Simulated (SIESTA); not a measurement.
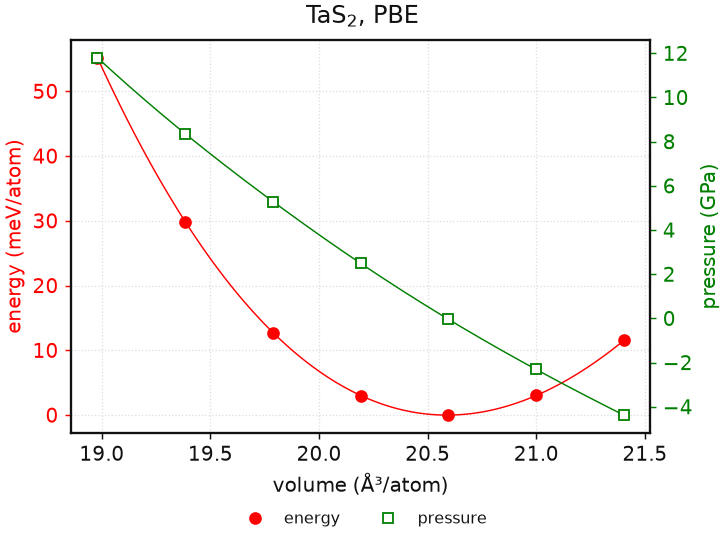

The figure shows the energy and pressure against volume for TaS₂, space group P6_3/mmc (No. 194).

Cell as given: a = 3.339 Å, b = 3.339 Å, c = 12.551 Å, α = 90.00°, β = 90.00°, γ = 120.00°; 6 atoms.

Calculation (SIESTA 5.4.2): DFT in numerical atomic orbitals with pseudopotentials, no spin polarisation; energies at scaled volumes of the given cell, shape and fractions fixed, counted from the fit's minimum, third-order Birch-Murnaghan fit. Level: PBE.

- k mesh: 9×9×3
- occupations: Fermi–Dirac
- smearing width: 0.05 eV
- potentials: PseudoDojo 0.4 standard, converted to PSML
- program settings: basis TZDP, mesh cutoff 800 Ry

Give the values behind the plot as a table.

```csv
volume (Å³/atom),energy (meV/atom),pressure (GPa)
18.98,55.17,11.80
19.38,29.87,8.36
19.79,12.75,5.29
20.19,3.02,2.49
20.60,-0.01,-0.04
21.00,3.04,-2.31
21.40,11.53,-4.38
```

Limits of the calculation: mulliken charges of long orbitals; short basis over semicore shells; the atomic fractions, and in a volume scan the shape, are frozen while scaling, which makes layered, chain and framework solids too stiff.

The PBE equation of state behind this (6 atoms in its input) needed 25 min on one thread of Arm Neoverse V1. The host was shared with other jobs, which can slow a run.
